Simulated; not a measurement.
# Run report: Ta12HCN12Cl3, geometry relaxation (part 5 of 5)

Continued. System: Ta12HCN12Cl3 (slab, 29 atoms in the cell). Method: DFT PBE+D3(BJ), scalar-relativistic, plane waves, PAW, no spin polarisation; cutoff 420 eV, 3×3×1 k-mesh, Gaussian smearing of 0.1 eV. The structure derives from an entry of the Crystallography Open Database. The input holds or restrains some coordinates. It belongs to a series of runs on one base structure; here: 1 CHCl3 a cell, donor, over a bridge N-Ta site.

Trajectory as extended XYZ, continued:
```
29
Lattice="5.7616 0.0000 0.0000 0.0000 5.8570 0.0000 0.0000 0.0000 26.3429" Properties=species:S:1:pos:R:3:forces:R:3 step=38 energy=-127326.61524
N     0.0000    4.3928    8.0000   -0.0131   0.0085   2.9807
N     0.0000    1.4643    8.0000    0.0021   0.0080   2.9323
N     2.8808    4.3928    8.0000    0.0112   0.0041   2.9501
N     2.8808    1.4643    8.0000   -0.0046   0.0085   2.9494
Ta    1.4404    0.0000    8.8454   -0.0040  -0.0708  -3.3175
Ta    1.4404    2.9285    8.8454   -0.0115   0.0637  -3.3100
Ta    4.3212    0.0000    8.8454    0.0084  -0.0349  -3.2980
Ta    4.3212    2.9285    8.8454   -0.0023   0.0272  -3.2988
N     0.0000    2.9285   10.5362   -0.1149   0.0864   0.3677
N     0.0000    0.0000   10.5362   -0.1062  -0.0008   0.3810
N     2.8808    2.9285   10.5362    0.0271   0.1613   0.4049
N     2.8808    0.0000   10.5362   -0.0051  -0.0682   0.4175
Ta    1.4311    4.3988   11.4181    0.0059   0.0000   0.0180
Ta    1.4388    1.4674   11.4074   -0.0061  -0.0038  -0.0148
Ta    4.3194    4.3973   11.4315    0.0015   0.0032  -0.0219
Ta    4.3136    1.4670   11.3980    0.0108  -0.0069  -0.0292
N    -0.0249    1.4646   13.0419    0.0118   0.0126  -0.0191
N    -0.0289    4.4060   13.1663    0.0258  -0.0339   0.0447
N     2.8809    1.4763   13.0789   -0.0178  -0.0059  -0.0186
N     2.8770    4.4090   13.1474   -0.0240   0.0059  -0.0530
Ta    1.4399    2.9399   13.9210    0.0028  -0.0068   0.0001
Ta    1.4397    0.0146   13.9659    0.0056   0.0432   0.0661
Ta    4.2783    2.9198   13.9875    0.0197  -0.0305   0.0508
Ta    4.2860    0.0434   13.9869   -0.0616   0.0187   0.0699
Cl   -2.0311   -1.4459   16.1602   -0.1029   0.0392  -0.2027
C    -0.9885   -0.8735   17.6407    0.3523  -0.1743   0.1533
Cl    0.7083   -1.1509   17.2575   -0.0230   0.0375  -0.1353
Cl    0.0266    1.5734   15.6649   -0.0322  -0.0409   0.0044
H    -1.1559    0.2198   17.6155    0.0444  -0.0506  -0.0729
29
Lattice="5.7616 0.0000 0.0000 0.0000 5.8570 0.0000 0.0000 0.0000 26.3429" Properties=species:S:1:pos:R:3:forces:R:3 step=41 energy=-127326.86078
N     0.0000    4.3928    8.0000   -0.0040   0.0056   2.9787
N     0.0000    1.4643    8.0000    0.0041   0.0063   2.9288
N     2.8808    4.3928    8.0000    0.0024   0.0053   2.9505
N     2.8808    1.4643    8.0000   -0.0073   0.0020   2.9403
Ta    1.4404    0.0000    8.8454   -0.0045  -0.0798  -3.2748
Ta    1.4404    2.9285    8.8454   -0.0184   0.0705  -3.3009
Ta    4.3212    0.0000    8.8454    0.0045  -0.0657  -3.3096
Ta    4.3212    2.9285    8.8454   -0.0015   0.0657  -3.2627
N     0.0000    2.9285   10.5362   -0.1332   0.1079   0.3793
N     0.0000    0.0000   10.5362   -0.1020  -0.0399   0.4151
N     2.8808    2.9285   10.5362   -0.0010   0.1796   0.4061
N     2.8808    0.0000   10.5362   -0.0536  -0.0958   0.4350
Ta    1.4292    4.3994   11.4291    0.0152   0.0173  -0.0241
Ta    1.4358    1.4661   11.4044   -0.0125  -0.0003  -0.0500
Ta    4.3173    4.3974   11.4366   -0.0252   0.0120  -0.0591
Ta    4.3125    1.4643   11.3914   -0.0087   0.0009  -0.0800
N    -0.0277    1.4621   13.0385    0.0424  -0.0530  -0.0123
N    -0.0301    4.4022   13.1933    0.0076   0.0056  -0.0368
N     2.8685    1.4712   13.0684   -0.0082   0.0017   0.0046
N     2.8631    4.4114   13.1443   -0.0462  -0.0050  -0.0438
Ta    1.4346    2.9287   13.9089    0.0114   0.0074   0.0388
Ta    1.4353    0.0297   14.0012    0.0360   0.0450  -0.0070
Ta    4.2673    2.9027   13.9807   -0.0645  -0.0490  -0.1437
Ta    4.2681    0.0558   13.9864    0.0082   0.0133  -0.0509
Cl   -1.9074   -1.4915   16.0066   -0.0946   0.1240   0.2694
C    -0.6100   -1.1260   17.5618    0.2557  -0.1153  -0.1401
Cl    0.9851   -1.2339   16.7597    0.0281   0.1230  -0.0706
Cl   -0.0353    1.5859   15.6565    0.0557  -0.1939   0.1527
H    -0.8327   -0.0322   17.5815    0.1142  -0.0949  -0.0321
29
Lattice="5.7616 0.0000 0.0000 0.0000 5.8570 0.0000 0.0000 0.0000 26.3429" Properties=species:S:1:pos:R:3:forces:R:3 step=44 energy=-127327.09145
N     0.0000    4.3928    8.0000    0.0002   0.0075   2.9710
N     0.0000    1.4643    8.0000    0.0020   0.0077   2.9224
N     2.8808    4.3928    8.0000   -0.0014   0.0076   2.9418
N     2.8808    1.4643    8.0000   -0.0051   0.0022   2.9320
Ta    1.4404    0.0000    8.8454    0.0028  -0.0908  -3.2508
Ta    1.4404    2.9285    8.8454   -0.0168   0.0788  -3.2890
Ta    4.3212    0.0000    8.8454   -0.0017  -0.0922  -3.3104
Ta    4.3212    2.9285    8.8454   -0.0068   0.0824  -3.2496
N     0.0000    2.9285   10.5362   -0.0939   0.1179   0.3679
N     0.0000    0.0000   10.5362   -0.0717  -0.0551   0.3974
N     2.8808    2.9285   10.5362   -0.0256   0.1815   0.4031
N     2.8808    0.0000   10.5362   -0.0659  -0.1043   0.4252
Ta    1.4298    4.3990   11.4352    0.0366   0.0058  -0.0783
Ta    1.4341    1.4672   11.3995    0.0250  -0.0019  -0.0916
Ta    4.3184    4.3961   11.4363   -0.0282  -0.0032  -0.0968
Ta    4.3158    1.4635   11.3894   -0.0083   0.0150  -0.0892
N    -0.0140    1.4587   13.0439   -0.0050   0.0577  -0.0815
N    -0.0166    4.4002   13.1935   -0.0217   0.0254  -0.0359
N     2.8672    1.4718   13.0633   -0.0145  -0.0010  -0.0044
N     2.8593    4.4063   13.1381    0.0397   0.0058  -0.0024
Ta    1.4439    2.9229   13.9183    0.0237  -0.0370   0.1608
Ta    1.4576    0.0476   14.0088   -0.0087  -0.0031  -0.0300
Ta    4.2633    2.8959   13.9739    0.0137   0.0058  -0.0011
Ta    4.2718    0.0496   13.9638    0.0177  -0.0210   0.0412
Cl   -1.6363   -1.4824   16.0271    0.0573   0.0151   0.1686
C    -0.1681   -1.3664   17.3987   -0.2290   0.0604  -0.0016
Cl    1.2925   -1.3323   16.3552    0.2384  -0.0555  -0.1580
Cl   -0.0295    1.5080   15.6742    0.0008  -0.0169   0.0671
H    -0.3548   -0.2805   17.5983    0.1458  -0.1942  -0.0257
29
Lattice="5.7616 0.0000 0.0000 0.0000 5.8570 0.0000 0.0000 0.0000 26.3429" Properties=species:S:1:pos:R:3:forces:R:3 step=47 energy=-127327.20467
N     0.0000    4.3928    8.0000    0.0001   0.0047   2.9688
N     0.0000    1.4643    8.0000    0.0004   0.0047   2.9239
N     2.8808    4.3928    8.0000   -0.0002   0.0037   2.9433
N     2.8808    1.4643    8.0000   -0.0007   0.0022   2.9260
Ta    1.4404    0.0000    8.8454    0.0006  -0.0863  -3.2922
Ta    1.4404    2.9285    8.8454   -0.0073   0.0813  -3.3027
Ta    4.3212    0.0000    8.8454    0.0025  -0.0864  -3.3059
Ta    4.3212    2.9285    8.8454    0.0021   0.0783  -3.2925
N     0.0000    2.9285   10.5362   -0.0058   0.1067   0.3429
N     0.0000    0.0000   10.5362   -0.0097  -0.0741   0.3535
N     2.8808    2.9285   10.5362   -0.0048   0.1504   0.3893
N     2.8808    0.0000   10.5362   -0.0057  -0.1288   0.3895
Ta    1.4366    4.3947   11.4327    0.0030  -0.0143   0.0009
Ta    1.4392    1.4659   11.3916    0.0132  -0.0147  -0.0246
Ta    4.3237    4.3939   11.4325    0.0003  -0.0140   0.0059
Ta    4.3211    1.4649   11.3905   -0.0091  -0.0007  -0.0156
N    -0.0004    1.4696   13.0422   -0.0038   0.0268  -0.0032
N    -0.0010    4.3928   13.1788   -0.0102   0.0283   0.0987
N     2.8785    1.4669   13.0647    0.0154  -0.0071  -0.0161
N     2.8784    4.3922   13.1344    0.0183   0.0130   0.0094
Ta    1.4685    2.9000   13.9586   -0.0198  -0.0331   0.0462
Ta    1.4757    0.0381   13.9754   -0.0263  -0.0367  -0.0504
Ta    4.2835    2.8939   13.9720    0.0387   0.0245   0.0054
Ta    4.2894    0.0360   13.9616   -0.0074  -0.0195  -0.0063
Cl   -1.4750   -1.4810   16.1155    0.1385   0.0126   0.1178
C    -0.0043   -1.6512   17.3211   -0.0434   0.0733  -0.1223
Cl    1.4583   -1.4966   16.1346   -0.1171   0.0458   0.0935
Cl   -0.0067    1.4352   15.6897    0.0109   0.0094   0.0079
H    -0.0137   -0.6132   17.7449    0.0271  -0.1497  -0.1932
29
Lattice="5.7616 0.0000 0.0000 0.0000 5.8570 0.0000 0.0000 0.0000 26.3429" Properties=species:S:1:pos:R:3:forces:R:3 step=50 energy=-127327.21425
N     0.0000    4.3928    8.0000    0.0000   0.0030   2.9682
N     0.0000    1.4643    8.0000   -0.0001   0.0031   2.9225
N     2.8808    4.3928    8.0000   -0.0002   0.0013   2.9446
N     2.8808    1.4643    8.0000    0.0001   0.0016   2.9235
Ta    1.4404    0.0000    8.8454   -0.0018  -0.0896  -3.3037
Ta    1.4404    2.9285    8.8454   -0.0037   0.0826  -3.3031
Ta    4.3212    0.0000    8.8454    0.0019  -0.0905  -3.3031
Ta    4.3212    2.9285    8.8454    0.0033   0.0832  -3.3026
N     0.0000    2.9285   10.5362   -0.0011   0.1020   0.3451
N     0.0000    0.0000   10.5362   -0.0019  -0.0915   0.3492
N     2.8808    2.9285   10.5362   -0.0010   0.1417   0.3841
N     2.8808    0.0000   10.5362   -0.0005  -0.1471   0.3800
Ta    1.4370    4.3928   11.4332   -0.0065  -0.0087   0.0035
Ta    1.4398    1.4644   11.3894    0.0002   0.0015  -0.0047
Ta    4.3245    4.3923   11.4336   -0.0010   0.0021  -0.0051
Ta    4.3214    1.4644   11.3891   -0.0014  -0.0005   0.0025
N    -0.0005    1.4697   13.0413    0.0034   0.0086  -0.0089
N    -0.0006    4.3919   13.1861    0.0011   0.0004   0.0056
N     2.8804    1.4642   13.0614    0.0009   0.0001   0.0067
N     2.8800    4.3894   13.1356    0.0045   0.0059  -0.0041
Ta    1.4723    2.8922   13.9666    0.0051  -0.0102   0.0029
Ta    1.4737    0.0349   13.9633    0.0012   0.0023  -0.0040
Ta    4.2873    2.8917   13.9674    0.0022  -0.0011   0.0034
Ta    4.2872    0.0348   13.9630   -0.0036  -0.0005  -0.0019
Cl   -1.4625   -1.4900   16.1186    0.0044  -0.0018   0.0028
C     0.0027   -1.6623   17.2800   -0.0104  -0.0019  -0.0006
Cl    1.4643   -1.4912   16.1194    0.0031   0.0016   0.0010
Cl   -0.0003    1.4360   15.6900    0.0005  -0.0001  -0.0049
H     0.0019   -0.6316   17.6991    0.0011   0.0024   0.0012
```

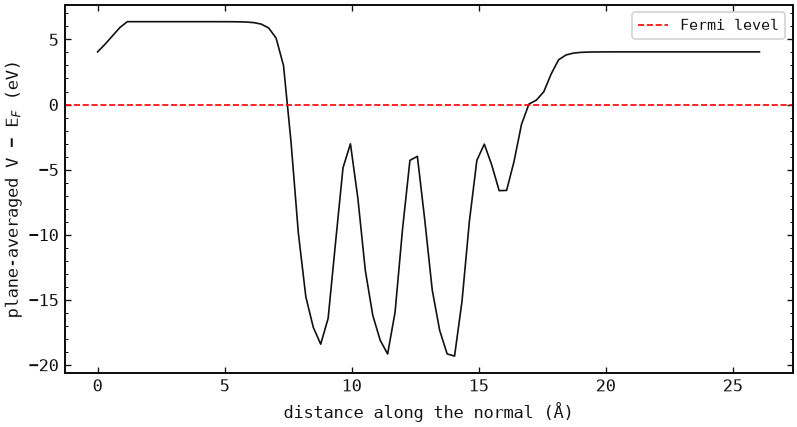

**Figure 1.** Plane average of the electrostatic potential energy of an electron across the cell, from the Fermi level. The vacuum level lies 4.05 eV above the Fermi level on the upper side and 6.37 eV on the lower.

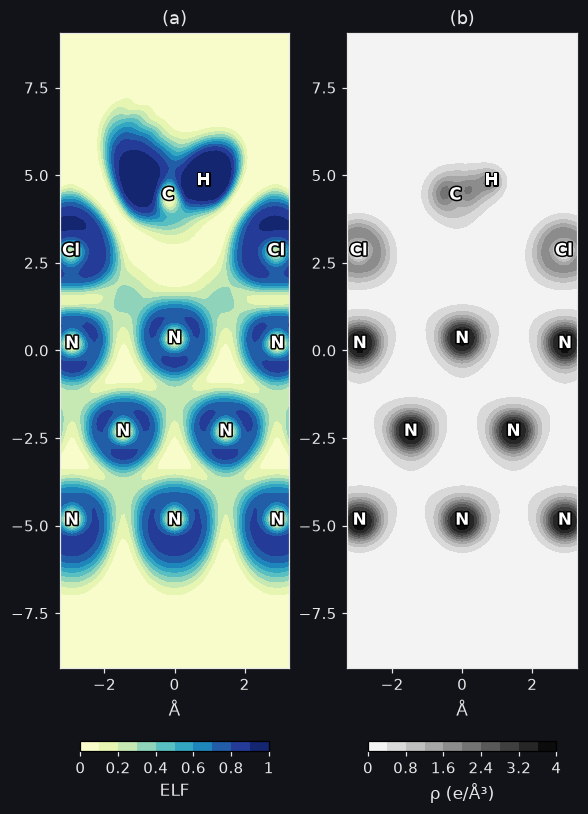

**Figure 2.** (a) ELF; (b) valence charge density (pseudo) on the (100) plane of the calculation cell, a cut from vacuum to vacuum. The density dies away to nearly zero in the vacuum. In a PAW calculation such maps are meaningful between the atoms, not at the nuclei.

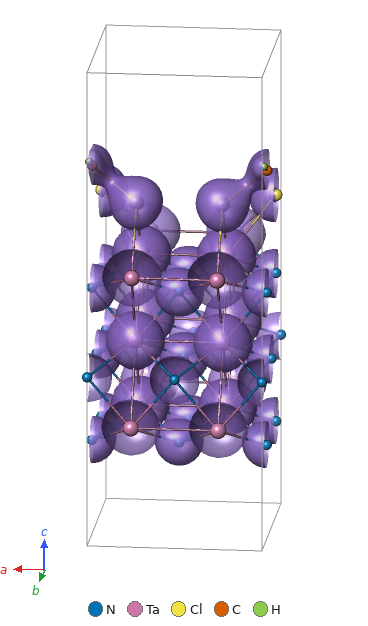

**Figure 3.** Isosurface of the valence electron density at 0.8 e/Å³ (purple), seen at an oblique angle. Sticks mark near contacts. At this value the density breaks into separate islands; it holds about 65 % of the electrons treated as valence (semicore included). It is pinched off along the Ta–N (2.19 Å) and Ta–Cl (2.61 Å) contacts. On the grid the lowest density along these lines, outside the cores, is 1.9 e/Å³ (C–H, 1.11 Å), 1 e/Å³ (C–Cl, 1.87 Å), 0.57 e/Å³ (Ta–N, 2.19 Å) and 0.33 e/Å³ (Ta–Cl, 2.61 Å).

The run was set up as follows.

Input file:
```yaml
crystal:
  lattice:
    - [5.7615861975, 0.0, 0.0]
    - [0.0, 5.8570264691, 0.0]
    - [0.0, 0.0, 26.342922665]
  atoms:
    - { symbol: "N", position: [0.0, 0.75, 0.3036868803] }
    - { symbol: "N", position: [0.0, 0.25, 0.3036868803] }
    - { symbol: "N", position: [0.5, 0.75, 0.3036868803] }
    - { symbol: "N", position: [0.5, 0.25, 0.3036868803] }
    - { symbol: Ta, position: [0.25, 0.0, 0.3357785719] }
    - { symbol: Ta, position: [0.25, 0.5, 0.3357785719] }
    - { symbol: Ta, position: [0.75, 0.0, 0.3357785719] }
    - { symbol: Ta, position: [0.75, 0.5, 0.3357785719] }
    - { symbol: "N", position: [0.0, 0.5, 0.3999619553] }
    - { symbol: "N", position: [0.0, 0.0, 0.3999619553] }
    - { symbol: "N", position: [0.5, 0.5, 0.3999619553] }
    - { symbol: "N", position: [0.5, 0.0, 0.3999619553] }
    - { symbol: Ta, position: [0.25, 0.75, 0.4332354865] }
    - { symbol: Ta, position: [0.25, 0.25, 0.4332354865] }
    - { symbol: Ta, position: [0.75, 0.75, 0.4332354865] }
    - { symbol: Ta, position: [0.75, 0.25, 0.4332354865] }
    - { symbol: "N", position: [0.0, 0.25, 0.4973546128] }
    - { symbol: "N", position: [0.0, 0.75, 0.4973546128] }
    - { symbol: "N", position: [0.5, 0.25, 0.4973546128] }
    - { symbol: "N", position: [0.5, 0.75, 0.4973546128] }
    - { symbol: Ta, position: [0.25, 0.5, 0.530173255] }
    - { symbol: Ta, position: [0.25, 0.0, 0.530173255] }
    - { symbol: Ta, position: [0.75, 0.5, 0.530173255] }
    - { symbol: Ta, position: [0.75, 0.0, 0.530173255] }
    - { symbol: Cl, position: [-0.3555598663, -0.0261409003, 0.7383961645] }
    - { symbol: C, position: [-0.1285378502, 0.1467440837, 0.7136494798] }
    - { symbol: Cl, position: [0.142018184, 0.0522623908, 0.7383961645] }
    - { symbol: Cl, position: [-0.125, 0.125, 0.6463334867] }
    - { symbol: H, position: [-0.1579204675, 0.3271344258, 0.7247720118] }
basis:
  ecutwfc: 420
kpoints:
  mp_grid: { grid: [3, 3, 1] }
hamiltonian:
  xc: pbe
  dispersion: d3bj
scf:
  occupations: { method: gaussian, width: 0.1 }
output:
  forces: true
  eigenvalues: true
  write_density: true
  write_potential: true
  elf: true
  volumetric_format: npy
relax:
  adjacent_minimum: "off"
  f_tol: 0.04
  max_steps: 100
  constraints: [{ sites: [0, 1, 2, 3, 4, 5, 6, 7, 8, 9, 10, 11] }]
efield:
  axis: 3
  dipole_correction: true
  ramp_width: 0.04
```

Run as:
```bash
dft run input.yaml --threads 4 --pin off --max-ram 10240MiB --backend cpu --events-out ev --progress --plain --runs-dir out
```

Key numbers:

| quantity | value |
| --- | --- |
| outcome | converged under the restraints of the input |
| electrons treated | 242 |
| free energy | −127327.2142 eV |
| work function, top face | 4.05 eV |
| work function, bottom face | 6.37 eV |
| Fermi energy | 3.293 eV |
| gap on the k-point mesh | none (metallic) |
| final volume | 888.96 Å³ |
| work function (upper face) | 4.05 eV |
| largest force (length of the vector) at the end, held atoms and coordinates included | 3.305 eV/Å |
| hardware | 4 threads of Intel Xeon @ 2.70GHz, 189 GiB of memory available, shared host |
| wall time | 31 min (CPU time 1.8 h) |
| peak memory | 2.8 GiB |

Notes:

Warnings of the run: the exchange-correlation potential is rough where the density is thin. Spin–orbit coupling is left out, which matters for Ta.
